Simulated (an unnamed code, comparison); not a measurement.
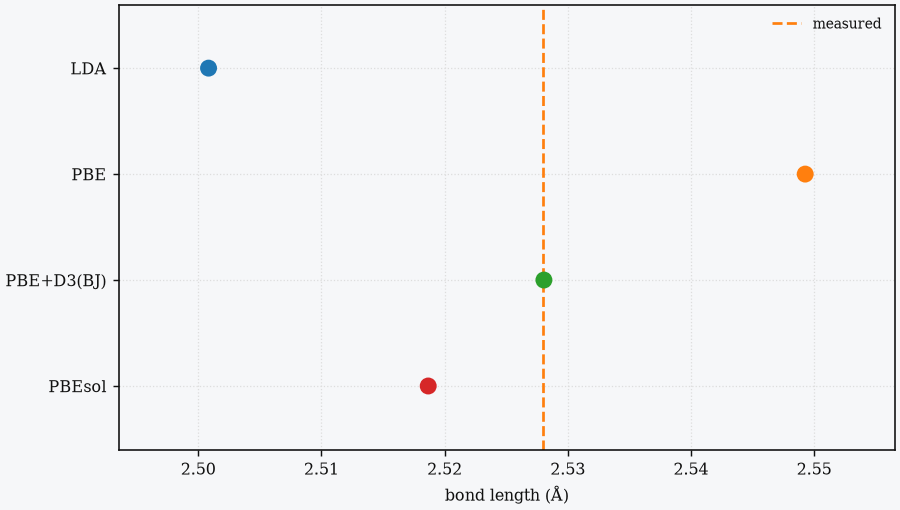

The figure shows the distance Zr–S(c) by several levels of theory beside the measured value for BaZrS₃, space group Pnma (No. 62).

Computed with the unnamed code: density functional and related methods for the ideal system with static nuclei, beside a published experiment.

measurement temperature 100 K.

The measurement: single-crystal X-ray diffraction; BaCl2 flux-grown crystal.

Settings: LDA: 420 eV, k mesh 4×4×4, own relaxed cell; PBE: 420 eV, k mesh 4×4×4, own relaxed cell; PBE+D3(BJ): 420 eV, k mesh 4×4×4, own relaxed cell; PBEsol: 420 eV, k mesh 4×4×4, own relaxed cell.

Q: What is the measured value?

A: The measured value is 2.528 Å.

Q: Which level comes nearest, and how far is each from the measurement?

A: Nearest: PBE+D3(BJ). From nearest to farthest: PBE+D3(BJ) 2.528 (under 0.05 % off); PBEsol 2.519 (−0.4 %); PBE 2.549 (+0.8 %); LDA 2.501 (−1.1 %) (values in Å).

Q: Do the levels err to one side?

A: The measurement lies within the span of the levels.

Keep in mind: about the measurement and the calculation: same bond: the pair along [010] goes to the sulfur on site 4c.

Notes kept with the whole set of runs made for this paper; some concern runs or levels that aren't shown here:
- Cells, moduli and phonons were computed without spin-orbit coupling.

Wall-clock times with 20 atoms in the input, where recorded: PBE single point, 17 s; PBE+D3(BJ) cell relaxation, 2 min; PBE cell relaxation, 2.4 min; LDA cell relaxation, 2.6 min; PBEsol cell relaxation, 2.7 min. They ran on 8 threads of Intel Xeon at 2.5 GHz (Skylake/Cascade Lake). This isn't a like-for-like benchmark. The hosts were shared, so the times are rough. The unnamed code was a development build.
